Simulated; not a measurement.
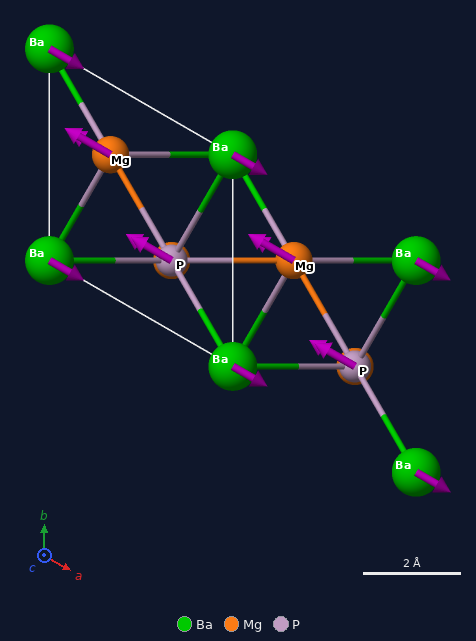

A crystal of BaMg2P2 (P-3m1): a normal mode at the zone centre (one arbitrary combination within a set of 2 degenerate modes) is frozen in with the cell fixed, the amplitude being the largest displacement of an atom. The picture shows the reference cell. The purple arrows give the direction of positive displacement. A ball-and-stick model of the cell of the calculation, repeated 2 × 1 × 1 with one cell outlined, seen along the c axis.

The calculation used DFT LDA, scalar-relativistic, plane waves, PAW. (plane-wave cutoff 420 eV; k-point mesh 9 × 9 × 4; occupations gaussian; smearing width 0.05 eV; no spin polarisation). Energies (free energies at the smearing named) are counted from the cell as listed in its source, which wasn't relaxed.

```
CELL_PARAMETERS angstrom
4.37428 0.00000 0.00000
-2.18714 3.78824 0.00000
0.00000 0.00000 7.62669
ATOMIC_POSITIONS crystal
Ba 0.00000 0.00000 0.00000
Mg 0.66667 0.33333 0.37814
Mg 0.33333 0.66667 0.62186
P 0.66667 0.33333 0.72125
P 0.33333 0.66667 0.27875
```

Give the energy at each point (the amplitude: −0.3000, −0.2250, −0.1500, −0.0750, 0.0000, 0.0750, 0.1500, 0.1875, 0.2250, 0.2625, 0.3000 Å).

Answer.
| largest displacement (Å) | E − E(ref) (meV/cell) |
| --- | --- |
| −0.3000 | 266.9 |
| −0.2250 | 145.6 |
| −0.1500 | 63.0 |
| −0.0750 | 15.5 |
| 0.0000 | 0.0 |
| 0.0750 | 15.5 |
| 0.1500 | 63.0 |
| 0.1875 | 99.7 |
| 0.2250 | 145.6 |
| 0.2625 | 201.1 |
| 0.3000 | 266.9 |

Points that are alike by symmetry were computed once.

The harmonic wavenumber of the mode is 92 cm⁻¹, a stable vibration. Of the computed points the lowest is at the amplitude 0.00 Å, 0.0 meV/cell. The end points stand at 266.9 meV/cell (−0.30 Å) and 266.9 meV/cell (0.30 Å). The well is symmetric.

The computed profile (hollow markers are points alike by symmetry):

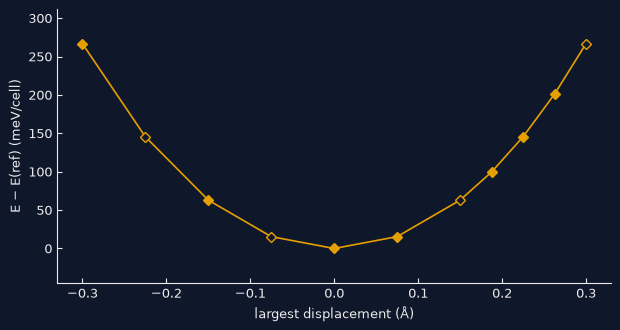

Wall times, where recorded: LDA single point (7 runs, 5 atoms), 6.9 to 19 s each on 1 to 2 threads; LDA phonon run, 49 s on 2 threads. The processor wasn't recorded. Launch command of the longest: `dft run input.yaml --threads 2 --pin off --max-ram 2560MiB --backend cpu --events-out ev --progress --plain --runs-dir out`. This isn't a like-for-like benchmark. The program was a development build.
